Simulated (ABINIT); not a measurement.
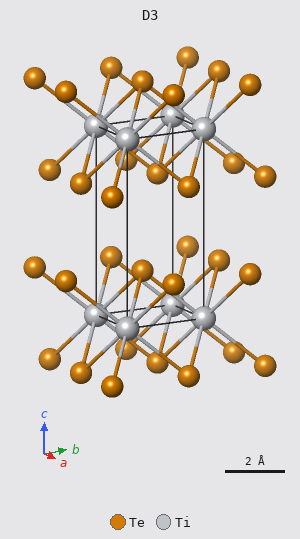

A crystal of TiTe2 (set up in P-3m1), relaxed (cell and atoms) with several dispersion corrections. The picture shows the result with D3. The picture is a ball-and-stick view of the cell of the calculation, seen slightly off an axis.

Computed with ABINIT 10.8.3: PBE, JTH PAW PBE v2.0. (plane-wave cutoff 408.2 eV; k-point mesh 8 × 8 × 4; occupations fermi-dirac; smearing width 0.05 eV; optimiser BFGS; force threshold 0.03 eV/Å; no spin polarisation)

```
dispersion correction  volume (Å³/atom)  a (Å)  c (Å)
                   D3            26.753  3.776  6.501
               D3(BJ)            25.355  3.716  6.359
                   D4            25.827  3.737  6.407
                 none                 ?      ?      ?
```

One row is withheld. What does the calculation give there?

Answer. With none the volume is the largest of the series, above D3 (26.753). The calculation gives 27.907 Å³/atom (a = 3.792 Å, c = 6.722 Å). In order of volume: D3(BJ) < D4 < D3 < none; the spread is 10.1 %.

Whether another phase lies lower wasn't checked.

Limits of the set-up: without a dispersion correction the spacing of layers or molecules that only dispersion holds together is unreliable.

Wall-clock times with 3 atoms in the input: PBE+D3 cell relaxation, 3.2 min; PBE+D3(BJ) cell relaxation, 11 min; PBE+D4 cell relaxation, 13 min; PBE cell relaxation, 15 min. They ran on one thread of AMD EPYC 7571. Each time covers all that its run computed. The hosts were shared with other jobs, which can slow a run.
